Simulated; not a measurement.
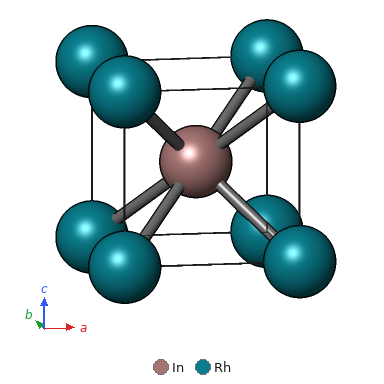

Structure drawing (ball-and-stick), viewed slightly off an axis. The frame is the conventional unit cell; atoms at its boundary are shown with their periodic copies.

Cell dimensions are a = 2.854 Å, b = 2.854 Å, c = 2.854 Å, α = 90.00°, β = 90.00°, γ = 90.00°.

Bonds shown: In–Rh up to 2.77 Å (cut-off distances).

What composition does the cell have?

Answer. InRh. The cell holds 1 In, 1 Rh, counting shared atoms by their share.

What is the Hermann-Mauguin symbol of the space group?

Answer. Pm-3m (No. 221), with In on 1b and Rh on 1a.

To which structure type does it belong?

Answer. Caesium chloride (CsCl, B2) type.

What are the neighbours of In?

Answer. Eight Rh in a cubic arrangement at about 2.5 Å. Some metal-metal contacts may not be counted.

What is the topology of the bonding, in broad terms?

Answer. The bonds build a three-dimensional framework.

The structure was taken from a structure as deposited in the Crystallography Open Database. Earlier steps of the study may have refined or changed the cell and positions. The program was used for an electronic-structure calculation on it.

At this level of theory the cell isn't at rest (compressed, at 136 GPa), so its distances can differ from those at equilibrium, the more so the softer the solid.

The PBE+D3(BJ) single point behind this (2 atoms in its input) took 1.2 s of wall time on one thread (processor not recorded). The command was `dft run input.yaml --threads 1 --pin off --max-ram 1331MiB --backend cpu --events-out ev --progress --plain --runs-dir out`. The program was a development build.
